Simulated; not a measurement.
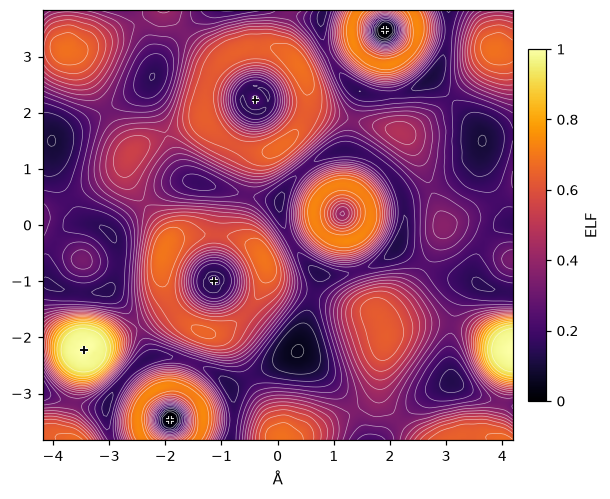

The electron localisation function on a plane through atoms (crosses mark nuclei in the plane).

These are results of DFT PBEsol, scalar-relativistic, plane waves, PAW, not measurements.

Candidates:
A. Ta10As10H (cell with a defect), a = 7.67 Å, b = 7.67 Å, c = 7.93 Å, α = 118.90°, β = 118.90°, γ = 90.00°. Computed without spin polarisation.
B. TiAl, a = 2.79 Å, b = 2.79 Å, c = 4.04 Å, α = 90.00°, β = 90.00°, γ = 90.00°. Space group P4/mmm; a cell that goes back to a database of computed crystals (as listed there, or changed since), not necessarily the ambient phase; computed without spin polarisation.
C. SrTiO3 (slab), a = 5.50 Å, b = 5.50 Å, c = 25.11 Å, α = 90.00°, β = 90.00°, γ = 120.00°. Computed without spin polarisation.

**Which candidate gave the map?**

Candidate A: Ta10As10H on the (100) plane of the calculation cell, which holds Ta, As and H. Ta–H (1.98 Å): the ELF climbs to about 1 towards the hydrogen. Ta–As (2.61 Å): the ELF is about 0.40 at the midpoint.

Wall times: PBEsol cell relaxation (2 atoms), 20 s on one thread; PBEsol relaxation (2 runs, 21 to 25 atoms), 3.6 to 9.3 min each on 4 threads. They ran on various Intel Xeon processors. Each time covers all that its run computed. The hosts were shared, and the program was a development build.
